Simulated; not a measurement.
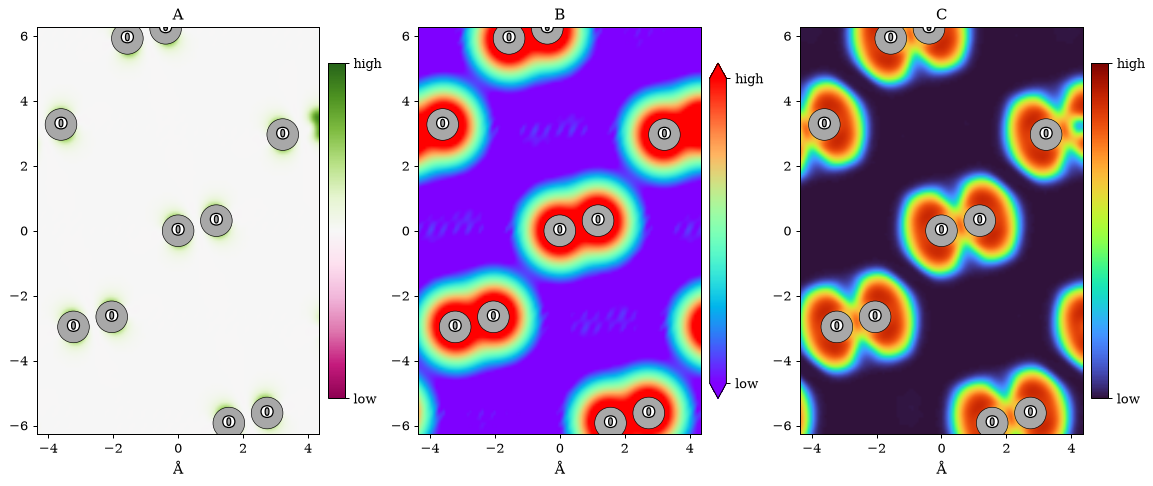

O (cell with a defect): 3 fields on the (011̄) plane of the calculation cell, with unlabelled colour scales. Grey discs cover the atomic cores.

Spin-polarised.

Theory: DFT PBE+D3(BJ), scalar-relativistic, plane waves, PAW.

Match the panels to the quantities (electron localisation function, spin density and valence pseudo-density).

Panel A: spin density (confined to the magnetic sites and close to zero elsewhere). Panel B: valence pseudo-density. Panel C: electron localisation function. From the grid: O–O (1.22 Å): the density is about 3.6 e/Å³ at the midpoint; the ELF peaks at about 0.80 between the atoms (inside overlapping PAW spheres, so only a guide) (a covalent bond).

The PBE+D3(BJ) relaxation behind this (23 atoms in its input) took 3.1 min of wall time on 4 threads of Arm Neoverse V2, with a peak memory of 2.3 GiB. The host was shared, and the program was a development build.
